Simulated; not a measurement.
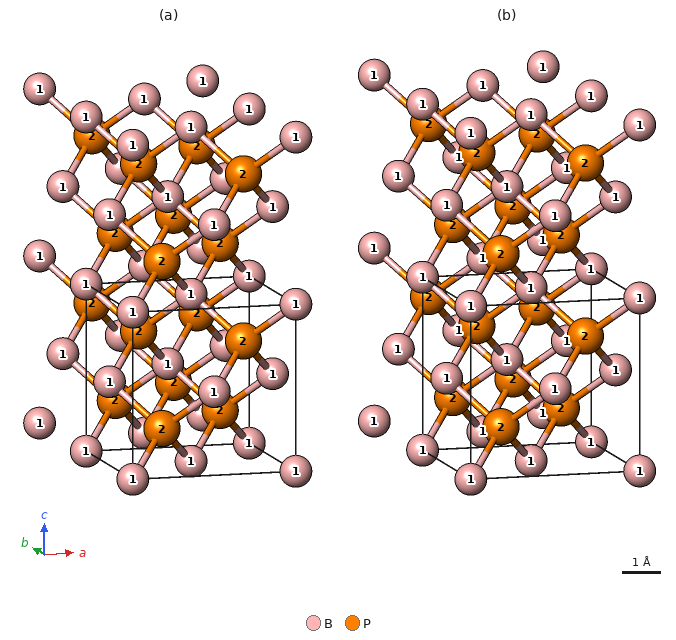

Left: a symmetric starting cell of BP. Right: the same structure after one change, at the same scale. Style: ball-and-stick. Shown: the conventional cell (4 times the calculation's cell), repeated 1 × 2 × 2 with one cell outlined, slightly off an axis. Lengths and directions refer to the drawn axes.

All numbers below come from an electronic-structure code, DFT PBE, scalar-relativistic, plane waves, PAW. (plane-wave cutoff 420 eV; k-point mesh 10 × 10 × 10; occupations gaussian; smearing width 0.02 eV; no spin polarisation)

### Which change leads from the left to the right?

All lengths are scaled by +3.5 % (volume +11.0 %), the atoms keeping their fractional coordinates. No relaxation follows. The starting cell wasn't computed here and needn't be at equilibrium, so the pressure needn't be due to the change alone.

### How do the computed properties respond?

The pressure is −13.1 GPa (not all of it need come from the change, since the unchanged cell can be under pressure at this level too). All forces vanish by symmetry. Among the bonded contacts that change: B–P 1.965 → 2.035 Å. The space group stays F-43m (No. 216).

Timing: the PBE single point behind this (2 atoms in its input) took 1.4 s (wall time) on one thread (processor not recorded). Command: `dft run input.yaml --threads 1 --pin off --max-ram 1331MiB --backend cpu --events-out ev --progress --plain --runs-dir out`. The program was a development build.
